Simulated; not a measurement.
Start from this file.

```cif
data_structure
_symmetry_space_group_name_H-M 'P 1'
_symmetry_Int_Tables_number 1
_cell_length_a 5.1446
_cell_length_b 5.1446
_cell_length_c 3.1450
_cell_angle_alpha 90.000
_cell_angle_beta 90.000
_cell_angle_gamma 90.000
_cell_volume 83.24
loop_
_atom_site_label
_atom_site_type_symbol
_atom_site_fract_x
_atom_site_fract_y
_atom_site_fract_z
_atom_site_occupancy
Zr1 Zr 0.29409 0.29409 0.00000 1
Zr2 Zr 0.70591 0.70591 0.00000 1
Zr3 Zr 0.79409 0.20591 0.50000 1
Zr4 Zr 0.20591 0.79409 0.50000 1
N1 N 0.00000 0.00000 0.00000 1
N2 N 0.50000 0.50000 0.50000 1
```

Question: Give a crystallographic description of this input.

Answer: Chemical formula Zr$_{2}$N. The structure has P4_2/mnm (No. 136) symmetry and a primitive tetragonal lattice. Counting shared atoms by their share gives 4 Zr, 2 N, or 6 atoms. Each Zr has eleven Zr and three N (3.00 to 3.15 Å to Zr, 2.14 to 2.17 Å to N). N is linked to six Zr in an octahedral arrangement at 2.14 to 2.17 Å. Some metal-metal contacts may not be counted. The bonds build a three-dimensional framework.

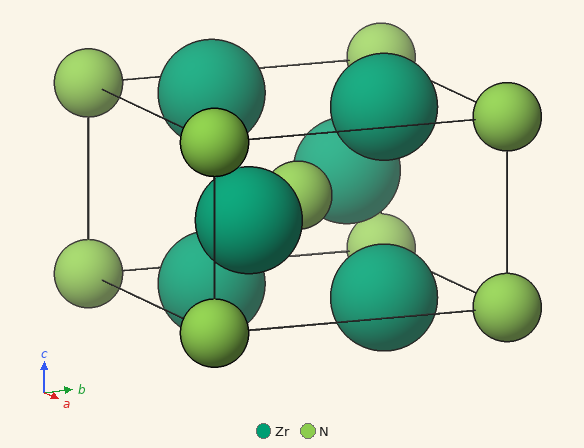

Crystal structure, spheres-only style, seen slightly off an axis. The frame is the conventional unit cell; atoms at its boundary are shown with their periodic copies. Colours: zirconium teal, nitrogen green.

The model was built from a structure listed in the Materials Project. It was relaxed with DFT PBEsol, scalar-relativistic, plane waves, PAW under a constraint or pressure on the cell, so some stress remains.

At this level of theory the run's own cell isn't at rest (compressed, at 30 GPa), so its distances can differ from those at equilibrium, the more so the softer the solid.

The run behind this (6 atoms in its input) took 61 s on one thread of Arm Neoverse V2, with a peak memory of 0.44 GiB. The command was `dft run input.yaml --threads 1 --pin off --max-ram 2560MiB --backend cpu --events-out ev --progress --plain --runs-dir out`. The host was shared, and the program was a development build.
